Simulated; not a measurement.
System: NaTiO2, space group R-3m, 4 atoms in the primitive cell.

```cif
data_structure
_symmetry_space_group_name_H-M 'R-3m:H'
_symmetry_Int_Tables_number 166
_cell_length_a 3.0132
_cell_length_b 3.0132
_cell_length_c 16.1971
_cell_angle_alpha 90.000
_cell_angle_beta 90.000
_cell_angle_gamma 120.000
_cell_volume 127.36
loop_
_atom_site_label
_atom_site_type_symbol
_atom_site_symmetry_multiplicity
_atom_site_Wyckoff_symbol
_atom_site_fract_x
_atom_site_fract_y
_atom_site_fract_z
_atom_site_occupancy
Ti1 Ti 3 b 0.33333 0.66667 0.16667 1
Na1 Na 3 a 0.00000 0.00000 0.00000 1
O1 O 6 c 0.00000 0.00000 0.23620 1
```

PBE, built-in PAW, no spin polarisation, no spin-orbit coupling, 7×7×7 k mesh, 420 eV cutoff, Fermi-Dirac smearing of 0.05 eV.

What does the calculation give for the electronic structure? The path is Γ–L–B1|B–Z–Γ–X|Q–F–P1–Z|L–P.

A metal: 1 band crosses the Fermi level along this path. Bands cross the Fermi level on Γ–L, L–B1, Q–F and P1–Z, and not on B–Z, Z–Γ, Γ–X, F–P1 and L–P. At Γ the nearest levels lie 3.75 eV below and 0.18 eV above the Fermi level.

An odd number of electrons without spin polarisation forces a metal; a magnetic or distorted state may lie lower. Semilocal functionals often make such compounds metallic where correlation or magnetic order opens a gap, which also shifts bond lengths. The k mesh is thin for a metal, so its Fermi level is uncertain. The cell comes from a database of computed structures, and whether it is the stable form of this composition wasn't checked. In reduced coordinates of the cell that was run, L is (0.5, 0, 0), B1 is (0.5, 0.184, −0.184), B is (0.816, 0.5, 0.184), Z is (0.5, 0.5, 0.5), X is (0.342, 0, −0.342), Q is (0.658, 0.342, 0), F is (0.5, 0.5, 0), P1 is (0.658, 0.658, 0.184) and P is (0.816, 0.342, 0.342).

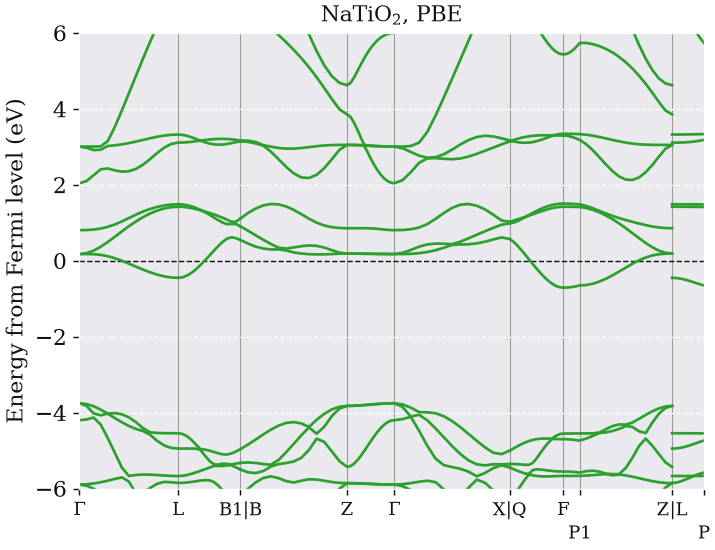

Band structure. Energies are counted from the Fermi level.

Cost: the PBE band structure behind this (4 atoms in its input) needed 2.5 s of wall time on 2 threads of Arm Neoverse V2, with a peak memory of 0.34 GiB. The command was `dft run input.yaml --threads 2 --pin off --max-ram 5632MiB --backend cpu --events-out ev --progress --plain --runs-dir out`. The host was shared with other jobs. The program was a development build.
